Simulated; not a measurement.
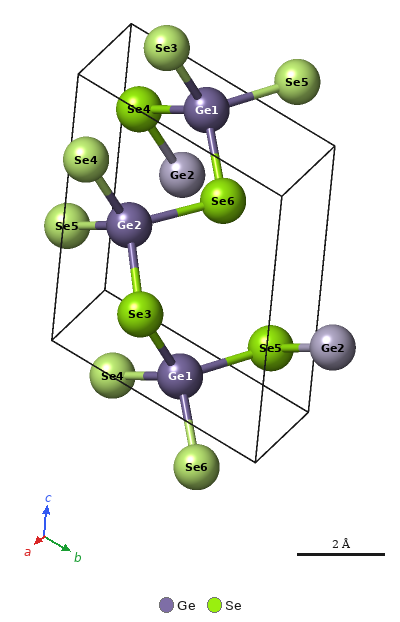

The structure as given in the input (ball-and-stick view of the reduced cell, seen slightly off an axis; neighbours outside the cell are drawn fainter; atoms are numbered from 1 in the order of the input). An atom can appear more than once, as a periodic image. Near neighbours in the periodic cell (some may lie outside the picture): Ge has 4 Se at 2.38 Å; Se has 2 Ge at 2.38 Å.

## Density-of-states calculation of GeSe2 (part 1 of 2)

- system: GeSe2 (6 atoms in the cell)
- method: DFT HSE06 form with exact-exchange fraction 0.1, scalar-relativistic, plane waves, PAW, no spin polarisation

The structure derives from an entry of the Crystallography Open Database. Figures and captions count atoms from 1; the log counts them from 0 in places.

What the program printed
```
Warning: output.stress: scf.convergence.dr2_threshold = 1e-7 eV (the SCF's general default) is looser than the 6e-10 eV advised for a printed stress (1e-10 eV for each atom of the cell: 6). What an SCF threshold leaves in a stress goes as its square root, and in the free energy as the threshold itself, and one threshold admits the most on a small cell: of the crystals measured, under no hybrid functional and no lock of the moments, on runs that ended without the residual-converged pass, on stresses that held no estimate of that error, the worst erred by over 100 MPa in a component at 1e-7 eV an atom and by under 5 at 1e-10. Set scf.convergence.dr2_threshold to 6e-10 eV or tighter. The threshold is an SCF's pass mark: one that does not reach it within its budget of iterations ends unconverged, or closes short of it on a stop that the run arms, and scf.convergence.dr2_threshold's page says what that costs each kind of run
Warning: output.stress: scf.exx.energy_threshold = 1e-6 eV is looser than the 6e-8 eV advised for a stress under a hybrid functional (1e-8 eV for each atom of the cell: 6). Every SCF of the exchange loop can meet its threshold on dr2 while the loop round them stops early: no threshold on dr2 bounds what that leaves in the stress. Set scf.exx.energy_threshold to 6e-8 eV or tighter. The threshold is the loop's pass mark: a loop that does not reach it within its budget of cycles ends unconverged, and scf.exx.energy_threshold's page has the law
scf.n_extra_bands = 19 over 46 filled bands (N_el = 92.0): the run solves 65 bands
Engine: dft, aarch64-unknown-linux-gnu
Pseudopotentials: kind: paw
Pseudopotential: Ge, paw, valence charge 14, recommended cutoff 420 eV (normal), Ge.paw
Pseudopotential: Se, paw, valence charge 16, recommended cutoff 420 eV (normal), Se.paw
Functional definition: unnamed
  parameter a_1 = 0.1
  parameter omega_1 = 0.20787/angstrom
  exchange = pbe_x + (-a_1)*pbe_x_sr(omega_1) + a_1*exact_x_sr(omega_1)
  correlation = pbe_c
Crystal: 6 atoms, lattice volume = 150.702 Å³
Basis set: ecut = 420 eV, 2929 PW (Γ), exchange–correlation on 90×90×90 points (8 copies of the dense FFT grid, shifted against one another)
Bands: 65, of which v1, the nominal top of the filled ones, is band 46 counted from 1 (45 counted from 0)
Symmetry: 4 space group operations
Space group: I-4 (ITA 82), of the structure as read, at distance tolerance 5.3e-5 Å
k-points: 14 of 64 (time reversal used)
Non-local potential: Ge, projectors of the file, l = 0: 2, l = 1: 2, l = 2: 3, l = 3: 1
Non-local potential: Se, projectors of the file, l = 0: 2, l = 1: 2, l = 2: 3, l = 3: 1
PAW form: soft (Blöchl's): semilocal exchange-correlation on the pseudo side does not see the compensation charge
PAW frozen core: Ge, regenerated for the run's functional, and the local potential with it (the file was generated under x = pbe(κ = 0.804, μ = 0.2195149727645171), c = pbe(β = 0.06672455060314922))
PAW frozen core: Se, regenerated for the run's functional, and the local potential with it (the file was generated under x = pbe(κ = 0.804, μ = 0.2195149727645171), c = pbe(β = 0.06672455060314922))
PAW one-centre angular grid: Ge, 590 points (default); XC on 64 Gauss nodes
PAW one-centre angular grid: Se, 590 points (default); XC on 64 Gauss nodes
Initial density: superposition of atomic densities (neutral atoms: chi_scale 0, normalization atom), corrected by the library's trained network
Initial wavefunctions: pseudopotential atomic-orbital guess
Functional: x = pbe(κ = 0.804, μ = 0.2195149727645171), c = pbe(β = 0.06672455060314922), warm-up for x = pbe(κ = 0.804, μ = 0.2195149727645171) + 0.1 (exact − pbe) at short range (hse, ω = 0.20787 Å⁻¹), c = pbe(β = 0.06672455060314922)
SCF iter   1: F=—  HF=-30467.587981 eV  |F-HF|=—  |Δ(HF+E_count)|=         —  Δρ=1.29e-3  dr2=2.08e-3  ethr=1.77e-3  ⟨swp⟩=11.5  Hψ=4225  notcnv=0  reapply=5
preconditioner: auto → none  [insulator: Δε(μ)=0.985 eV  Ē_g=12.856 eV  σ=0.050 eV  W_gap=1.00  n_scr=34 (ndim 8)  ℏωp=17.1 eV  f_vac=0.050  D(μ)=0.00/eV (n_scr^D=0)]
SCF iter   2: F=—  HF=-30467.588502 eV  |F-HF|=—  |Δ(HF+E_count)|=   5.21e-4  Δρ=5.13e-4  dr2=2.66e-4  ethr=2.26e-6  ⟨swp⟩=5.1  Hψ=2484  notcnv=0  defer=18
SCF iter   3: F=-30467.588743 eV  HF=-30467.588718 eV  |F-HF|=2.48e-5  |Δ(HF+E_count)|=   2.16e-4  Δρ=2.30e-4  dr2=6.84e-5  ethr=2.89e-7  ⟨swp⟩=3.4  Hψ=1758  notcnv=0  defer=10
SCF 1 stopped early in 3 iterations: F = -30467.588743 eV  dr2 = 6.84e-5
  greatest PAW one-centre occupation: 1.000 electrons in one spin orbital (limit 2), on the Se atom at site 2 (counted from 0), in its partial waves of l = 2
Initial density: handed on by an earlier stage of this run
Initial wavefunctions: those handed on with the density
Functional: x = pbe(κ = 0.804, μ = 0.2195149727645171) + 0.1 (exact − pbe) at short range (hse, ω = 0.20787 Å⁻¹), c = pbe(β = 0.06672455060314922)
Exchange kernel: α = 0.1000, screened, ω = 0.2079 Å⁻¹, Wigner–Seitz truncation, v(0) = 1046.5009 eV·Å³, q-mesh 4×4×4, nearest image of the exchange supercell L = 21.98 Å, pair-density grid 24×24×24, without the augmentation charges, whose exchange is taken in its separable form by FFT convolution over the k-point mesh (sized by the pseudopotential files, 36×36×32 at the most), smooth part of the exact exchange by density-matrix convolution
Frozen-core exchange: fock
SCF iter   1: F=—  HF=-30470.630074 eV  |F-HF|=—  |Δ(HF+E_count)|=         —  Δρ=3.46e-3  dr2=1.00e-2  ethr=7.44e-7  ⟨swp⟩=9.8  Hψ=3997  notcnv=2
preconditioner: auto → none  [insulator: Δε(μ)=1.299 eV  Ē_g=13.453 eV  σ=0.050 eV  W_gap=1.00  n_scr=34 (ndim 8)  ℏωp=17.1 eV  f_vac=0.049  D(μ)=0.00/eV (n_scr^D=0)]
SCF iter   2: F=—  HF=-30470.623029 eV  |F-HF|=—  |Δ(HF+E_count)|=   7.04e-3  Δρ=1.25e-3  dr2=2.30e-3  ethr=7.44e-7  ⟨swp⟩=4.0  Hψ=2898  notcnv=0
SCF iter   3: F=—  HF=-30470.622803 eV  |F-HF|=—  |Δ(HF+E_count)|=   2.26e-4  Δρ=5.60e-4  dr2=3.65e-4  ethr=7.44e-7  ⟨swp⟩=4.0  Hψ=1812  notcnv=0
SCF iter   4: F=—  HF=-30470.624568 eV  |F-HF|=—  |Δ(HF+E_count)|=   1.77e-3  Δρ=3.31e-4  dr2=5.90e-5  ethr=3.10e-7  ⟨swp⟩=3.6  Hψ=1930  notcnv=0
iter 5 solved again at ethr=2.34e-9 eV; its pass at ethr=6.30e-8 eV (dr2=2.15e-6 eV) is discarded
SCF iter   5: F=—  HF=-30470.624556 eV  |F-HF|=—  |Δ(HF+E_count)|=   1.22e-5  Δρ=4.65e-5  dr2=3.11e-6  ethr=2.34e-9  ⟨swp⟩=5.6  Hψ=4258  notcnv=0  defer=11
SCF iter   6: F=-30470.624556 eV  HF=-30470.624556 eV  |F-HF|=1.01e-7  |Δ(HF+E_count)|=   4.96e-8  Δρ=7.15e-6  dr2=4.29e-7  ethr=2.30e-9  ⟨swp⟩=3.1  Hψ=1704  notcnv=0
SCF 2 stopped early in 6 iterations: F = -30470.624556 eV  dr2 = 4.29e-7
  Residual-converged pass: ⟨swp⟩=3.0  Hψ=2108  notcnv=0  max |occ|·‖R‖ = 5.7e-6 eV (tolerance 6.7e-6 eV)  dr2=4.33e-7  dr2_onsite=1.29e-8  max |Δocc| = 4.3e-81
  greatest PAW one-centre occupation: 1.000 electrons in one spin orbital (limit 2), on the Se atom at site 4 (counted from 0), in its partial waves of l = 2
hybrid outer 1: dexx = +1.824e-3 eV, tail = 8.80e-6 eV
Exchange kernel: α = 0.1000, screened, ω = 0.2079 Å⁻¹, Wigner–Seitz truncation, v(0) = 1046.5009 eV·Å³, q-mesh 4×4×4, nearest image of the exchange supercell L = 21.98 Å, pair-density grid 24×24×24, without the augmentation charges, whose exchange is taken in its separable form by FFT convolution over the k-point mesh (sized by the pseudopotential files, 36×36×32 at the most), smooth part of the exact exchange by density-matrix convolution
Frozen-core exchange: fock
SCF iter   1: F=—  HF=-30470.624631 eV  |F-HF|=—  |Δ(HF+E_count)|=         —  Δρ=1.72e-5  dr2=4.34e-7  ethr=4.78e-8  ⟨swp⟩=8.2  Hψ=2076  notcnv=0
preconditioner: auto → none  [insulator: Δε(μ)=1.295 eV  Ē_g=13.453 eV  σ=0.050 eV  W_gap=1.00  n_scr=34 (ndim 8)  ℏωp=17.1 eV  f_vac=0.050  D(μ)=0.00/eV (n_scr^D=0)]
SCF iter   2: F=—  HF=-30470.624631 eV  |F-HF|=—  |Δ(HF+E_count)|=   8.81e-9  Δρ=3.49e-6  dr2=1.26e-8  ethr=4.56e-10  ⟨swp⟩=4.0  Hψ=2603  notcnv=0
SCF iter   3: F=-30470.624631 eV  HF=-30470.624631 eV  |F-HF|=1.76e-9  |Δ(HF+E_count)|=   4.12e-8  Δρ=2.28e-6  dr2=5.45e-9  ethr=1.08e-11  ⟨swp⟩=4.2  Hψ=2316  notcnv=0  defer=13
SCF 3 converged in 3 iterations: F = -30470.624631 eV  dr2 = 5.45e-9
  Residual-converged pass: ⟨swp⟩=3.0  Hψ=1578  notcnv=0  max |occ|·‖R‖ = 7.1e-7 eV (tolerance 7.7e-7 eV)  dr2=5.46e-9  dr2_onsite=8.38e-10  max |Δocc| = 2.5e-82
```

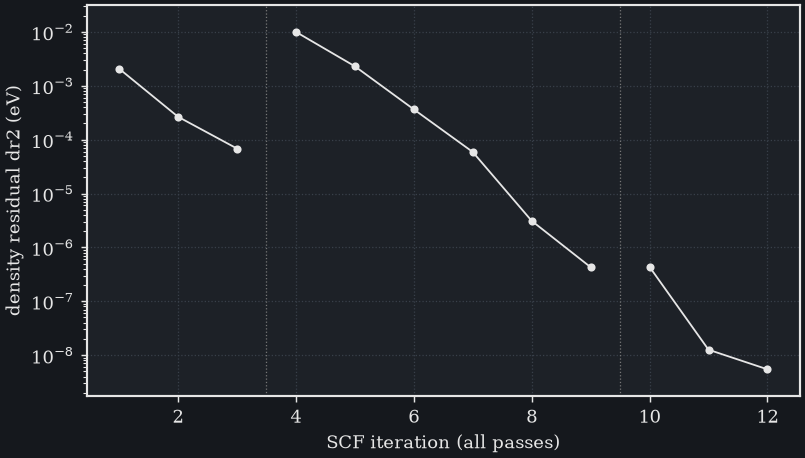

Convergence of the self-consistent field: density residual dr2 against the SCF iteration. The run starts with a semilocal functional; after that each stretch between dotted lines is one SCF of the hybrid functional between two exact rebuilds of the exchange operator by the outer loop. Early passes are stopped at a loose threshold. The passes take 3, 6 and 3 iterations.

```
hybrid outer 2: dexx = +5.382e-8 eV, tail = 1.33e-8 eV, Δε = 9.53e-4 eV (about 6.40e-5 eV left of the loop's levels), ΔF = 4.32e-4 eV/Å (tail 3.03e-4)
hybrid SCF converged: 2 outer / 9 inner (+3 warm-up), last move |dexx| = 5.38e-8 eV, tail = 1.33e-8 eV
Stability not checked: this state was not tested for a lower state beside it, because the functional holds exact exchange (a hybrid, or Hartree-Fock), whose exchange loop this test does not read (fock_operator; see scf.lower_state_search)
Free energy (F): -30470.624631 eV
Frozen-core exchange: fock
Harris-Foulkes:  -30470.624631 eV  (|F-HF|=1.76e-9)
Internal energy: -30470.624631 eV  (E = F + TS)
E sigma→0 (E₀):  -30470.624631 eV
Fermi energy:    7.707139 eV
--- Per-component energies (eV) ---
  E_band       = -2020.884548
  E_kinetic    = 693.216308
  E_local      = -15214.165074  (includes V_loc(G=0)·N_el)
  E_nonlocal   = -1542.870918
  E_hartree    = 7213.490342
  E_xc         = -522.258949
  E_vxc        = -479.034323  (∫ρ·V_xc dr)
  E_exx        = -152.560406  (= α·E_x^exact, valence–valence)
  E_paw        = -11579.326608  (= ΣΔE_a)
  E_vpaw       = 400.112419  (= ΣTr[D̂ρ^β])
  E_aug_tail   = -0.001722  (compensation charges beyond the density's cutoff)
  E_ewald      = -9364.142360
  E_core_change = -2.005243  (= ΣΔE_core)
  E_smearing   = -0.000000  (= −TS)
  E_closure    = -0.000000  (closes the sum)
  Σ components = -30470.624631   (vs F -30470.624631, Δ=0.00e0)
--- Forces (eV/Å), atoms counted from 1 ---
  atom   1  Ge     0.00000000     0.00000000     0.00000000
  atom   2  Ge     0.00000000     0.00000000     0.00000000
  atom   3  Se    -0.19153849    -0.00026848    -0.00350251
  atom   4  Se    -0.00026848     0.19153849     0.00350251
  atom   5  Se     0.19153849     0.00026848    -0.00350251
  atom   6  Se     0.00026848    -0.19153849     0.00350251
  max |Σ_I F_I| component: 8.33e-17 eV/Å
--- Stress (GPa, compression-positive) ---
        2.257601       0.000002      -0.000000
       -0.000002       2.257601      -0.000000
       -0.000000      -0.000000       2.649021
  P = ⅓ Tr σ = 2.3881 GPa (23.881 kbar)
--- Band table (eV; the first three rows and the last of 14) ---
```

The run behind this (6 atoms in its input) took 69 s on 4 threads of Arm Neoverse V1, with a peak memory of 2.7 GiB. The command was `dft run input.yaml --threads 4 --pin off --max-ram 8192MiB --backend cpu --events-out ev --progress --plain --runs-dir out`. The host was shared, so the time is rough. The program was a development build.
